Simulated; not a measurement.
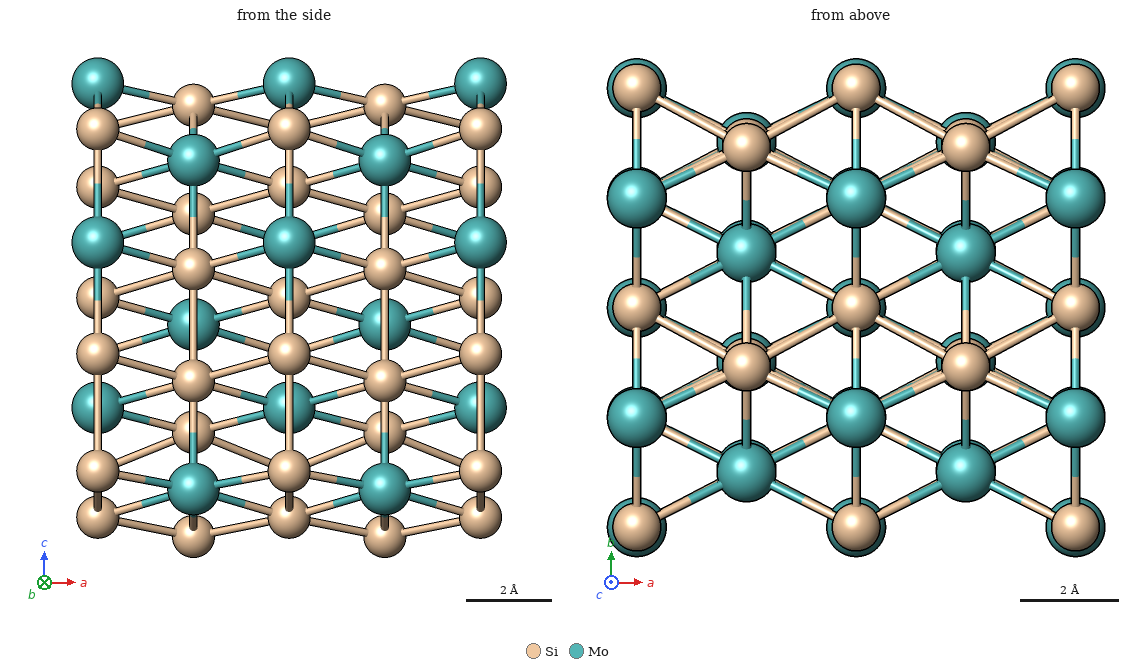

A ball-and-stick picture of a periodic slab, seen from the side and from above. The surface normal points up in side views; the vacuum is left out. 2×2 cells are drawn in the plane, with atoms at the edges repeated.

The cell holds 12 Si, 6 Mo. The slab was cut from bulk Si2Mo (I4/mmm).

What is its extent along the surface normal?

About 11 Å from the lowest to the highest atom.

Give the Miller indices of the face.

(1 1 2).

Electronic-structure method: DFT PBEsol, scalar-relativistic, plane waves, PAW. Parameters: a 420 eV plane-wave basis, k-grid 8×8×1, Gaussian smearing of 0.1 eV, no spin polarisation.

Estimate the work function for the two faces.

3.51 eV at the top and 4.46 eV at the bottom.

The structure was taken from a structure based on an entry of the Crystallography Open Database, from which, or from its relaxed cell, a slab was cut. The atoms were relaxed in a fixed cell with DFT PBEsol, scalar-relativistic, plane waves, PAW.

The PBEsol relaxation behind this (18 atoms in its input) took 3.9 min (wall time) on 2 threads of Intel Xeon 6975P-C (Granite Rapids), with a peak memory of 1.3 GiB. The host was shared with other jobs. The program was a development build.
